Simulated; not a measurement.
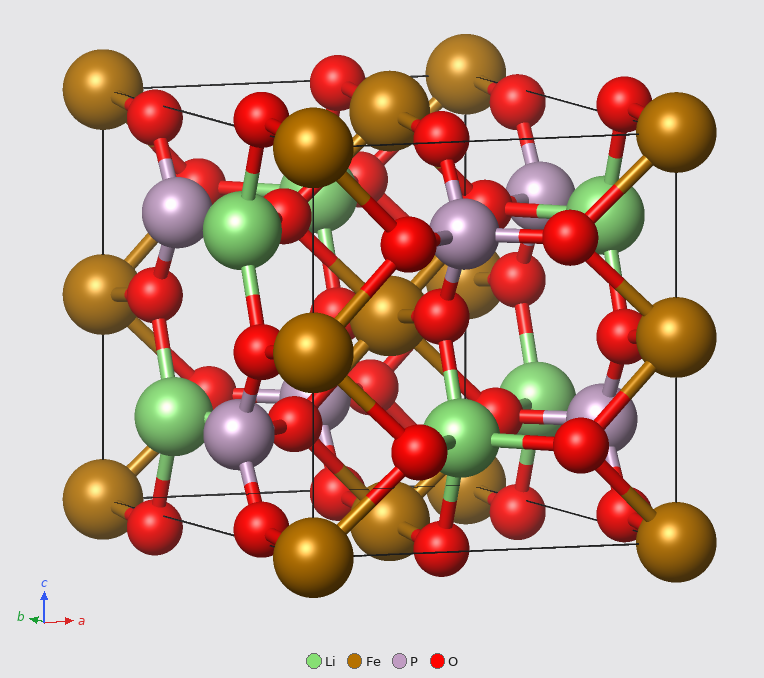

A ball-and-stick rendering, viewed slightly off an axis. The wireframe shows the conventional unit cell.

Unit-cell dimensions: a = 5.446 Å, b = 8.073 Å, c = 5.762 Å, α = 90.00°, β = 90.00°, γ = 90.00°.

The composition is LiFePO₄.

> Which Bravais lattice does it have?

Base-centred orthorhombic.

> What is Li bonded to?

Each Li has four O at about 1.8 to 1.9 Å. Not all metal-metal contacts are counted.

> What does the coordination shell of Fe look like?

Each Fe has six O in an octahedral arrangement at about 2.0 to 2.1 Å. Not all metal-metal contacts are counted.

> Is the bonded network molecular, chain-like, layered or three-dimensional?

The bonds build a three-dimensional framework.

Starting structure: a structure as deposited in the Crystallography Open Database. It was relaxed at fixed volume with DFT PBE, scalar-relativistic, plane waves, PAW.

At this level of theory the cell isn't at rest (compressed, at 19 GPa), so its distances can differ from those at equilibrium, the more so the softer the solid.

The PBE fixed-volume relaxation behind this (14 atoms in its input) took 2.8 min of wall time on 4 threads of Arm Neoverse V2, with a peak memory of 1.3 GiB. The command was `dft run input.yaml --threads 4 --pin off --max-ram 10240MiB --backend cpu --events-out ev --progress --plain --runs-dir out`. The host was shared, and the program was a development build.
